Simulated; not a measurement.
Molecular dynamics, with input and output: CaF₂ (part 2 of 4)

CaF₂ (Fm-3m, 18 atoms in the cell); DFT PBEsol, scalar-relativistic, plane waves, PAW, no spin polarisation; cutoff 420 eV, 2×2×2 k-mesh, Fermi–Dirac smearing of 0.0689 eV. The structure derives from an entry of the Crystallography Open Database. Some settings of this run were made unusual or wrong on purpose.

Geometry of the input (Å; fractional positions):
```
-5.4987  -2.7493  -2.7493
-2.7493  -5.4987  2.7493
-5.4987  2.7493  2.7493
Ca 0.6667  0.6667  -0.0000
Ca 0.3333  0.3333  -0.0000
Ca 0.0000  0.0000  0.0000
Ca 0.8333  0.3333  0.5000
Ca 0.5000  1.0000  0.5000
Ca 0.1667  0.6667  0.5000
F  0.2917  0.6667  0.1250
F  0.9583  0.3333  0.1250
F  0.6250  -0.0000  0.1250
F  0.4583  0.3333  0.6250
F  0.1250  1.0000  0.6250
F  0.7917  0.6667  0.6250
F  0.5417  0.6667  0.3750
F  0.2083  0.3333  0.3750
F  0.8750  -0.0000  0.3750
F  0.7083  0.3333  0.8750
F  0.3750  0.0000  0.8750
F  0.0417  0.6667  0.8750
```

## The program's output, continued
```
SCF iter   1: F=—  HF=-20404.541383 eV  |F-HF|=—  |Δ(HF+E_count)|=         —  Δρ=9.46e-3  dr2=1.39e-1  ethr=9.69e-5  ⟨swp⟩=1.2  Hψ=2173  notcnv=0
preconditioner: auto → Resta (q_TF=auto, 2.490 Å⁻¹)  ε∞=3.3  [insulator: Δε(μ)=7.447 eV  Ē_g=17.958 eV  σ=0.069 eV  W_gap=1.00  n_scr=62 (ndim 8)  ℏωp=27.0 eV  f_vac=0.116  D(μ)=0.00/eV (n_scr^D=0)  ε∞_Penn≈3.3]
SCF iter   2: F=—  HF=-20404.501387 eV  |F-HF|=—  |Δ(HF+E_count)|=   4.00e-2  Δρ=4.28e-3  dr2=2.66e-2  ethr=9.66e-5  ⟨swp⟩=2.0  Hψ=610  notcnv=0
SCF iter   3: F=—  HF=-20404.495040 eV  |F-HF|=—  |Δ(HF+E_count)|=   6.35e-3  Δρ=1.14e-3  dr2=2.01e-3  ethr=1.84e-5  ⟨swp⟩=2.0  Hψ=568  notcnv=0
SCF iter   4: F=—  HF=-20404.494809 eV  |F-HF|=—  |Δ(HF+E_count)|=   2.32e-4  Δρ=4.59e-4  dr2=3.74e-4  ethr=1.40e-6  ⟨swp⟩=2.0  Hψ=613  notcnv=0
SCF iter   5: F=—  HF=-20404.494772 eV  |F-HF|=—  |Δ(HF+E_count)|=   3.64e-5  Δρ=9.36e-5  dr2=2.24e-5  ethr=2.60e-7  ⟨swp⟩=2.0  Hψ=595  notcnv=0
SCF iter   6: F=—  HF=-20404.494493 eV  |F-HF|=—  |Δ(HF+E_count)|=   2.79e-4  Δρ=4.58e-5  dr2=3.43e-6  ethr=1.56e-8  ⟨swp⟩=2.0  Hψ=581  notcnv=0
SCF iter   7: F=—  HF=-20404.494494 eV  |F-HF|=—  |Δ(HF+E_count)|=   9.90e-7  Δρ=2.31e-5  dr2=8.41e-7  ethr=2.38e-9  ⟨swp⟩=2.0  Hψ=624  notcnv=0
SCF iter   8: F=-20404.494494 eV  HF=-20404.494494 eV  |F-HF|=5.25e-8  |Δ(HF+E_count)|=   1.91e-7  Δρ=5.03e-6  dr2=5.47e-8  ethr=6.94e-11  ⟨swp⟩=2.0  Hψ=1244  notcnv=0
SCF 31 converged in 8 iterations: F = -20404.494494 eV  dr2 = 5.47e-8
md step    30: t =   240.00 fs  T =   483.5 K  F+E_penalty+E_count = -20404.49449417 eV  E_kin = 1.062537 eV  conserved = -20403.43195713 eV  P_inst = -0.8656 GPa  (8 SCF iters)
```

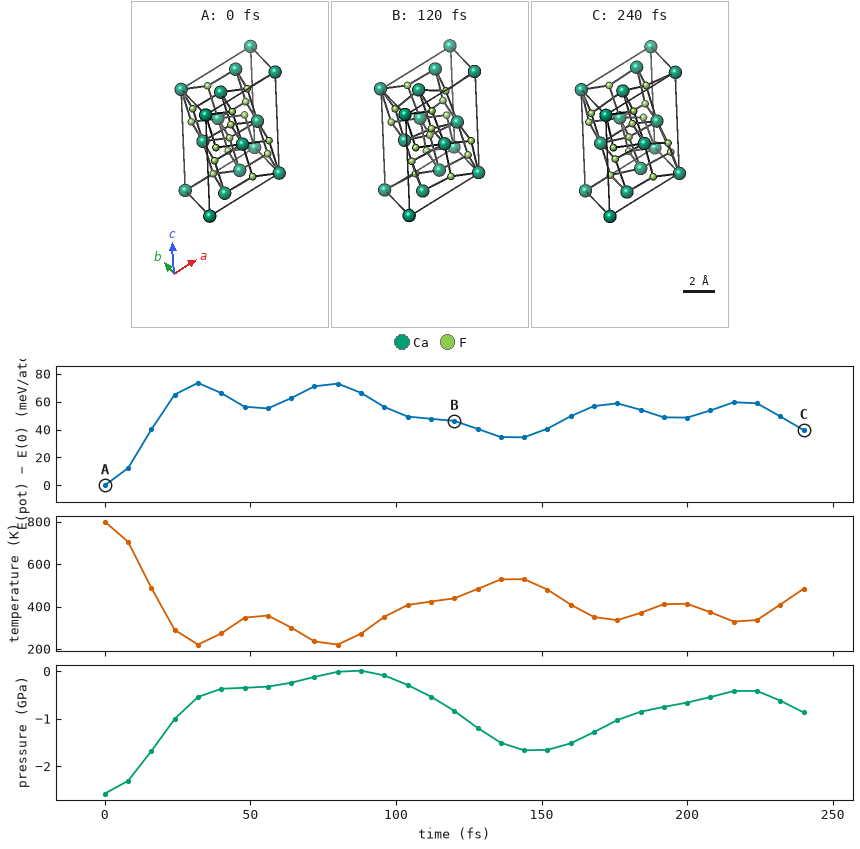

Figure 1. Frames of the molecular dynamics (ball-and-stick, reduced simulation cell, seen slightly off an axis) above the curves, on which the letters mark them. The trajectory kept here has 31 frames over 240 fs. The temperature starts at 800 K, ranges from 221 to 800 K and averages 417 K over the second half. The potential energy ends 39.6 meV/atom above its first value. The conserved quantity stays within 2.8 meV/atom. With the common drift removed, the root-mean-square displacement is 0.17 Å, and F18 has moved furthest (0.32 Å).

```
SCF converged after 8 iterations
Free energy (F): -20404.494494 eV
Harris-Foulkes:  -20404.494494 eV  (|F-HF|=5.25e-8)
Internal energy: -20404.494494 eV  (E = F + TS)
E sigma→0 (E₀):  -20404.494494 eV
Fermi energy:    6.881747 eV
--- Per-component energies (eV) ---
  E_band       = -1156.905611
  E_kinetic    = 4151.562653
  E_local      = -10906.943158  (includes V_loc(G=0)·N_el)
  E_nonlocal   = 1271.232194
  E_hartree    = 3878.356822
  E_xc         = -1767.189868
  E_vxc        = -2250.278801  (∫ρ·V_xc dr)
  E_paw        = -7345.014418  (= ΣΔE_a)
  E_vpaw       = -1179.205769  (= ΣTr[D̂ρ^β])
  E_aug_tail   = 0.024391  (compensation charges beyond the density's cutoff)
  E_ewald      = -9687.745189
  E_core_change = 1.222078  (= ΣΔE_core)
  E_smearing   = -0.000000  (= −TS)
  E_closure    = 0.000000  (closes the sum)
  Σ components = -20404.494494   (vs F -20404.494494, Δ=0.00e0)
--- Forces (eV/Å), atoms counted from 1 ---
  atom   1  Ca     0.80172910     0.41220325    -0.20650087
  atom   2  Ca     0.08665105    -0.72906719     0.18331055
  atom   3  Ca     0.11522046     0.17572936    -0.18031150
  atom   4  Ca    -0.02591105     0.28687681    -0.12410523
  atom   5  Ca     0.50623766    -0.24107353     1.07412486
  atom   6  Ca    -0.49442056     0.45162502    -0.46585813
  atom   7  F     -0.08340462    -0.05226893    -0.31607283
  atom   8  F      0.54884414     0.42041657     0.58310051
  atom   9  F     -0.40196282    -0.44836790     0.20136298
  atom  10  F     -0.10830413     0.35553243    -0.00060533
  atom  11  F     -0.01360965    -0.06963951    -0.22396827
  atom  12  F     -0.33306912     0.08025885    -0.18519617
  atom  13  F      0.51894899    -0.14645124    -0.12072511
  atom  14  F      0.01557390    -0.01865657    -0.12493675
  atom  15  F     -0.48939838    -0.31324226     0.09496687
  atom  16  F     -0.12009093    -0.00103845    -0.23480092
  atom  17  F      0.21187649    -0.01518245     0.02657850
  atom  18  F     -0.73491585    -0.14763419     0.01966410
  max |Σ_I F_I| component: 2.73e-5 eV/Å
--- Stress (GPa, compression-positive) ---
       -1.058477       0.133611       0.549616
        0.133611      -1.578081      -0.142542
        0.549616      -0.142542      -1.405930
  P = ⅓ Tr σ = -1.3475 GPa (-13.475 kbar)
--- MD trajectory: 30 steps, t = 0.0 → 240.0 fs ---
  final state: T = 483.5 K   F+E_penalty+E_count = -20404.49449417 eV   E_kin = 1.062537 eV
  conserved energy: peak-to-peak 5.122e-2 eV (2.845e-3 eV/atom) over 240.0 fs
```

## Trajectory as extended XYZ (Å, eV, eV/Å), 31 frames, from step=0 to step=30
```
18
Lattice="-5.4987 -2.7493 -2.7493 -2.7493 -5.4987 2.7493 -5.4987 2.7493 2.7493" Properties=species:S:1:pos:R:3:forces:R:3 step=0 time_fs=0.0 energy=-20405.20815 temperature=800.0 pressure_GPa=-2.57
Ca   -5.4987   -5.4987    0.0000    0.0000   0.0000   0.0000
Ca   -2.7493   -2.7493    0.0000    0.0000   0.0000   0.0000
Ca    0.0000    0.0000    0.0000    0.0000   0.0000   0.0000
Ca   -8.2480   -2.7493    0.0000    0.0000   0.0000   0.0000
Ca   -8.2480   -5.4987    2.7493    0.0000   0.0000   0.0000
Ca   -5.4987   -2.7493    2.7493    0.0000   0.0000   0.0000
F    -4.1240   -4.1240    1.3747    0.0001   0.0000   0.0000
F    -6.8733   -4.1240   -1.3747    0.0001   0.0000   0.0000
F    -4.1240   -1.3747   -1.3747    0.0001   0.0000   0.0000
F    -6.8733   -1.3747    1.3747    0.0001   0.0000   0.0000
F    -6.8733   -4.1240    4.1240    0.0001   0.0000   0.0000
F    -9.6227   -4.1240    1.3747    0.0001   0.0000   0.0000
F    -6.8733   -4.1240    1.3747   -0.0001   0.0000   0.0000
F    -4.1240   -1.3747    1.3747   -0.0001   0.0000   0.0000
F    -6.8733   -1.3747   -1.3747   -0.0001   0.0000   0.0000
F    -9.6227   -1.3747    1.3747   -0.0001   0.0000   0.0000
F    -6.8733    1.3747    1.3747   -0.0001   0.0000   0.0000
F    -6.8733   -1.3747    4.1240   -0.0001   0.0000   0.0000
18
Lattice="-5.4987 -2.7493 -2.7493 -2.7493 -5.4987 2.7493 -5.4987 2.7493 2.7493" Properties=species:S:1:pos:R:3:forces:R:3 step=1 time_fs=8.0 energy=-20404.98555 temperature=704.9 pressure_GPa=-2.30
Ca   -5.5388   -5.4421    0.0209    0.3536  -0.3503  -0.0746
Ca   -2.7728   -2.7058    0.0559    0.4056  -0.2726  -0.3972
Ca    0.0448    0.0290    0.0263   -0.1354  -0.3458  -0.3186
Ca   -8.2820   -2.7646    0.0039    0.1100   0.3069   0.0252
Ca   -8.2560   -5.5067    2.6941   -0.2559   0.0159   0.5555
Ca   -5.4829   -2.7514    2.7293   -0.3063  -0.0532   0.1260
F    -4.0692   -4.1989    1.3487   -0.4826   0.3120   0.0830
F    -6.8254   -4.1138   -1.3767   -0.0378   0.0050   0.2351
F    -4.0858   -1.4129   -1.3459   -0.2077   0.3747  -0.1864
F    -6.8028   -1.4718    1.3312   -0.0527   0.2381  -0.0027
F    -6.8640   -4.1327    4.0947   -0.0576   0.0283   0.1581
F    -9.6625   -4.1704    1.3325   -0.0334   0.2368   0.1711
F    -6.9352   -4.1203    1.4435    0.2461  -0.2250  -0.4541
F    -4.0967   -1.3726    1.3796    0.0109  -0.0979  -0.0348
F    -6.9440   -1.3927   -1.3721    0.3881   0.0303  -0.1518
F    -9.5482   -1.3253    1.3596   -0.2311  -0.2234   0.1018
F    -6.8405    1.3479    1.3945   -0.1477  -0.0124  -0.1017
F    -6.9616   -1.3488    4.0902    0.4336   0.0327   0.2663
18
Lattice="-5.4987 -2.7493 -2.7493 -2.7493 -5.4987 2.7493 -5.4987 2.7493 2.7493" Properties=species:S:1:pos:R:3:forces:R:3 step=2 time_fs=16.0 energy=-20404.48582 temperature=487.1 pressure_GPa=-1.68
Ca   -5.5734   -5.3909    0.0406    0.5968  -0.6170  -0.0615
Ca   -2.7901   -2.6665    0.1056    0.6696  -0.4314  -0.7184
Ca    0.0875    0.0527    0.0477   -0.2859  -0.6234  -0.5528
Ca   -8.3143   -2.7751    0.0083    0.2373   0.5444   0.0444
Ca   -8.2678   -5.5144    2.6475   -0.5077  -0.0481   1.0301
Ca   -5.4719   -2.7543    2.7113   -0.5230  -0.1940   0.2171
F    -4.0300   -4.2637    1.3254   -0.8632   0.5401   0.1375
F    -6.7786   -4.1034   -1.3712   -0.1054   0.0366   0.3477
F    -4.0544   -1.4390   -1.3232   -0.3860   0.7064  -0.3469
F    -6.7340   -1.5612    1.2876   -0.0722   0.3787  -0.1178
F    -6.8565   -4.1405    4.0706   -0.1157   0.0560   0.3088
F    -9.7034   -4.2090    1.2960    0.0430   0.4316   0.3260
F    -6.9891   -4.1238    1.4975    0.4381  -0.3034  -0.8588
F    -4.0690   -1.3737    1.3833   -0.0564  -0.0976   0.0093
F    -7.0021   -1.4098   -1.3745    0.6924   0.0586  -0.2482
F    -9.4812   -1.2832    1.3477   -0.3663  -0.3692   0.1449
F    -6.8125    1.3207    1.4110   -0.2376  -0.0698  -0.1405
F    -7.0358   -1.3219    4.0651    0.8422   0.0014   0.4789
18
Lattice="-5.4987 -2.7493 -2.7493 -2.7493 -5.4987 2.7493 -5.4987 2.7493 2.7493" Properties=species:S:1:pos:R:3:forces:R:3 step=3 time_fs=24.0 energy=-20404.03547 temperature=289.6 pressure_GPa=-1.00
Ca   -5.5988   -5.3493    0.0593    0.7189  -0.8342  -0.0153
Ca   -2.7970   -2.6338    0.1443    0.8119  -0.5217  -1.0016
Ca    0.1259    0.0667    0.0606   -0.4314  -0.7717  -0.6780
Ca   -8.3430   -2.7773    0.0133    0.3758   0.6485   0.0439
Ca   -8.2875   -5.5229    2.6167   -0.6638  -0.1259   1.2970
Ca   -5.4689   -2.7602    2.6966   -0.6002  -0.3682   0.2898
F    -4.0189   -4.3110    1.3066   -1.0018   0.6811   0.1921
F    -6.7353   -4.0918   -1.3543   -0.2048   0.0945   0.2952
F    -4.0355   -1.4421   -1.3118   -0.4756   0.8522  -0.4109
F    -6.6675   -1.6383    1.2402   -0.1470   0.4880  -0.2381
F    -6.8528   -4.1465    4.0565   -0.1617   0.0934   0.4024
F    -9.7429   -4.2337    1.2700    0.1585   0.5701   0.4551
F    -7.0287   -4.1372    1.5236    0.5313  -0.2615  -1.0683
F    -4.0432   -1.3779    1.3874   -0.1677  -0.0191   0.1095
F    -7.0377   -1.4250   -1.3849    0.8587   0.0890  -0.2878
F    -9.4261   -1.2531    1.3406   -0.4106  -0.4117   0.1563
F    -6.7922    1.2912    1.4229   -0.2790  -0.1289  -0.1257
F    -7.0827   -1.2949    4.0556    1.0883  -0.0741   0.5846
18
Lattice="-5.4987 -2.7493 -2.7493 -2.7493 -5.4987 2.7493 -5.4987 2.7493 2.7493" Properties=species:S:1:pos:R:3:forces:R:3 step=4 time_fs=32.0 energy=-20403.88503 temperature=220.6 pressure_GPa=-0.54
Ca   -5.6132   -5.3204    0.0779    0.6937  -1.0281  -0.0216
Ca   -2.7915   -2.6091    0.1675    0.8093  -0.5332  -1.1627
Ca    0.1575    0.0689    0.0631   -0.5474  -0.7623  -0.6712
Ca   -8.3658   -2.7694    0.0190    0.5183   0.5729   0.0092
Ca   -8.3175   -5.5333    2.6059   -0.6238  -0.1182   1.2619
Ca   -5.4752   -2.7717    2.6863   -0.5254  -0.4704   0.3564
F    -4.0404   -4.3361    1.2941   -0.8072   0.7616   0.2768
F    -6.6987   -4.0771   -1.3278   -0.3126   0.1588   0.0979
F    -4.0320   -1.4175   -1.3137   -0.4490   0.7302  -0.3432
F    -6.6058   -1.6995    1.1850   -0.2668   0.5594  -0.2788
F    -6.8544   -4.1495    4.0554   -0.1789   0.1463   0.3990
F    -9.7773   -4.2398    1.2588    0.2334   0.6102   0.5196
F    -7.0511   -4.1592    1.5150    0.4739  -0.1816  -0.9698
F    -4.0228   -1.3828    1.3950   -0.2417   0.0566   0.1858
F    -7.0453   -1.4372   -1.4047    0.8547   0.1311  -0.2895
F    -9.3844   -1.2364    1.3386   -0.3904  -0.3356   0.1649
F    -6.7810    1.2576    1.4307   -0.2880  -0.1509  -0.0722
F    -7.0941   -1.2703    4.0651    1.0481  -0.1470   0.5376
18
Lattice="-5.4987 -2.7493 -2.7493 -2.7493 -5.4987 2.7493 -5.4987 2.7493 2.7493" Properties=species:S:1:pos:R:3:forces:R:3 step=5 time_fs=40.0 energy=-20404.01703 temperature=273.3 pressure_GPa=-0.37
Ca   -5.6168   -5.3075    0.0961    0.5260  -1.1806  -0.1762
Ca   -2.7734   -2.5927    0.1728    0.6410  -0.4499  -1.0686
Ca    0.1808    0.0594    0.0552   -0.6198  -0.5976  -0.5159
Ca   -8.3807   -2.7528    0.0248    0.6517   0.3152  -0.0622
Ca   -8.3570   -5.5456    2.6146   -0.3597  -0.0086   0.9201
Ca   -5.4895   -2.7905    2.6816   -0.3368  -0.4175   0.3779
F    -4.0881   -4.3364    1.2905   -0.3580   0.7932   0.3894
F    -6.6722   -4.0573   -1.2982   -0.3804   0.1802  -0.1608
F    -4.0432   -1.3692   -1.3268   -0.3362   0.3708  -0.1758
F    -6.5528   -1.7425    1.1208   -0.3866   0.5402  -0.1563
F    -6.8617   -4.1477    4.0674   -0.1569   0.2031   0.3004
F    -9.8040   -4.2260    1.2645    0.2371   0.5328   0.5013
F    -7.0581   -4.1870    1.4748    0.2664  -0.0672  -0.5767
F    -4.0103   -1.3858    1.4086   -0.2079   0.0538   0.1605
F    -7.0252   -1.4452   -1.4339    0.6818   0.1936  -0.2707
F    -9.3554   -1.2306    1.3420   -0.3327  -0.1716   0.1838
F    -6.7791    1.2190    1.4362   -0.2810  -0.1048   0.0011
F    -7.0715   -1.2506    4.0920    0.7518  -0.1852   0.3288
18
Lattice="-5.4987 -2.7493 -2.7493 -2.7493 -5.4987 2.7493 -5.4987 2.7493 2.7493" Properties=species:S:1:pos:R:3:forces:R:3 step=6 time_fs=48.0 energy=-20404.19320 temperature=347.5 pressure_GPa=-0.35
Ca   -5.6124   -5.3127    0.1116    0.3157  -1.2107  -0.4746
Ca   -2.7455   -2.5832    0.1617    0.3235  -0.3105  -0.6942
Ca    0.1945    0.0406    0.0393   -0.6558  -0.3044  -0.2334
Ca   -8.3855   -2.7313    0.0297    0.7445  -0.0620  -0.1524
Ca   -8.4021   -5.5580    2.6374    0.0654   0.1431   0.3595
Ca   -5.5091   -2.8158    2.6826   -0.0943  -0.2249   0.3019
F    -4.1474   -4.3110    1.2996    0.1230   0.7371   0.4561
F    -6.6580   -4.0316   -1.2738   -0.3664   0.1102  -0.3803
F    -4.0653   -1.3088   -1.3456   -0.1887  -0.1137   0.0324
F    -6.5123   -1.7680    1.0515   -0.4924   0.3909   0.1510
F    -6.8742   -4.1393    4.0891   -0.0964   0.2276   0.1420
F    -9.8231   -4.1950    1.2865    0.2092   0.3790   0.4307
F    -7.0564   -4.2170    1.4160   -0.0134   0.1408  -0.0415
F    -4.0045   -1.3871    1.4275   -0.0885  -0.0058   0.0493
F    -6.9829   -1.4469   -1.4719    0.3842   0.2723  -0.2258
F    -9.3372   -1.2304    1.3513   -0.2550   0.0057   0.1994
F    -6.7864    1.1771    1.4417   -0.2584   0.0281   0.0666
F    -7.0245   -1.2368    4.1296    0.3439  -0.2029   0.0134
18
Lattice="-5.4987 -2.7493 -2.7493 -2.7493 -5.4987 2.7493 -5.4987 2.7493 2.7493" Properties=species:S:1:pos:R:3:forces:R:3 step=7 time_fs=56.0 energy=-20404.21484 temperature=357.4 pressure_GPa=-0.32
Ca   -5.6031   -5.3366    0.1197    0.2043  -1.0043  -0.7188
Ca   -2.7126   -2.5785    0.1398   -0.1004  -0.2083  -0.1446
Ca    0.1980    0.0171    0.0199   -0.6723   0.0648   0.1132
Ca   -8.3789   -2.7107    0.0322    0.7471  -0.4423  -0.2226
Ca   -8.4462   -5.5681    2.6657    0.5515   0.2978  -0.2774
Ca   -5.5301   -2.8445    2.6883    0.1419   0.0255   0.1452
F    -4.2027   -4.2616    1.3236    0.4123   0.5108   0.3402
F    -6.6558   -4.0024   -1.2617   -0.2784  -0.0464  -0.5042
F    -4.0935   -1.2521   -1.3634   -0.0384  -0.5753   0.2297
F    -6.4879   -1.7808    0.9872   -0.5875   0.1521   0.5449
F    -6.8898   -4.1235    4.1154   -0.0032   0.1730  -0.0389
F    -9.8353   -4.1516    1.3225    0.2093   0.2131   0.3486
F    -7.0551   -4.2424    1.3557   -0.2451   0.3991   0.4278
F    -4.0016   -1.3886    1.4480    0.0276  -0.0366  -0.0641
F    -6.9281   -1.4398   -1.5172    0.0422   0.3466  -0.1200
F    -9.3272   -1.2299    1.3671   -0.1682   0.1171   0.1757
F    -6.8021    1.1361    1.4494   -0.1903   0.2451   0.0767
F    -6.9662   -1.2296    4.1677   -0.0526  -0.2318  -0.3115
```

The PBEsol dynamics run behind this (18 atoms in its input) took 2.2 min of wall time on 4 threads (processor not recorded). Command: `dft run input.yaml --threads 4 --pin off --max-ram 5120MiB --backend cpu --events-out ev --progress --plain --runs-dir out`. The program was a development build.
